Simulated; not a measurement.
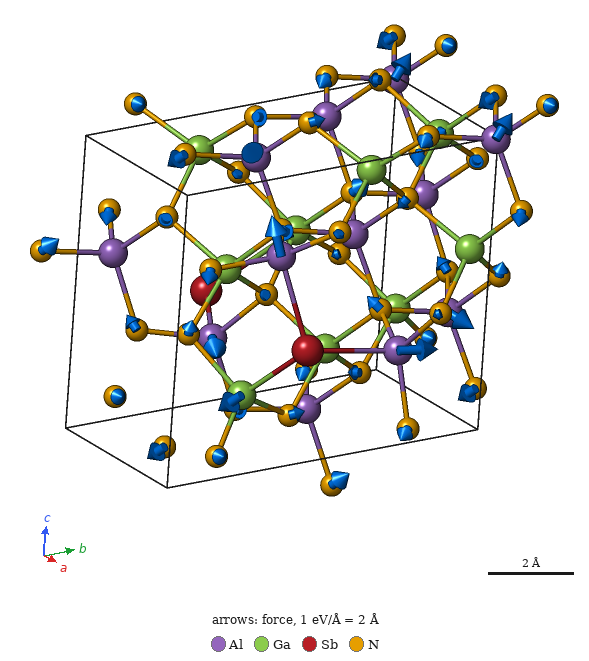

Starting geometry of a defect cell of composition Al₉Ga₉SbN₁₇ (cell charge −1) with the computed forces as blue arrows. The picture is a ball-and-stick view of the cell of the calculation, seen slightly off an axis.

Case: Sb on a N site (c), charge -1, atoms relaxed at the host's cell.

The calculation used DFT PBE, scalar-relativistic, plane waves, PAW. (plane-wave cutoff 420 eV; k-point mesh 2 × 2 × 2; occupations gaussian; smearing width 0.01 eV; mesh shifted by (0.5, 0.5, 0.5); collinear spin; atoms relaxed in a fixed cell; force threshold 0.025 eV/Å; at most 45 steps)

**Is this structure relaxed? If not, where do the atoms go?**

It isn't relaxed: the largest force vector, on Al atoms, is 0.52 eV/Å. The final displacements follow the starting forces only in part (cosine between the two patterns 0.75). An N atom moves most: 0.034 Å along [−1 −1 −1]. Largest moves by element: N 0.034 Å, Al 0.029 Å, Sb 0.019 Å, Ga 0.017 Å. The cell doesn't change. Near-neighbour distances that change, for instance: Al–Sb 2.362 → 2.382 Å, Ga–N 2.017 → 2.000 Å, Ga–N 2.002 → 2.017 Å, Ga–Sb 2.365 → 2.378 Å. Among the angles between lasting bonds that change: N–Al–N 106.9° → 109.1°. Over 4 accepted moves (5 points after the start) the energy falls by 54.0 meV per cell of the calculation. Largest force component: 0.47 eV/Å at the start, 0.0085 eV/Å at the end. 1 step only repeated the SCF at the same geometry.

Limits of the set-up: the k-point mesh may be coarse for a cell with partly filled bands; the periodic images lie only 7.5 Å apart, so the values are limited by the cell's size; the cell is charged, on a uniform background, and energies carry no finite-size correction.

A run of the PBE relaxation behind this (36 atoms in its input) took 73 s on 4 threads of Arm Neoverse V2, with a peak memory of 1.5 GiB. Launch command: `dft run input.yaml --threads 4 --pin off --max-ram 6144MiB --backend cpu --events-out ev --progress --plain --runs-dir out`. The machine was shared, and the program was a development build.
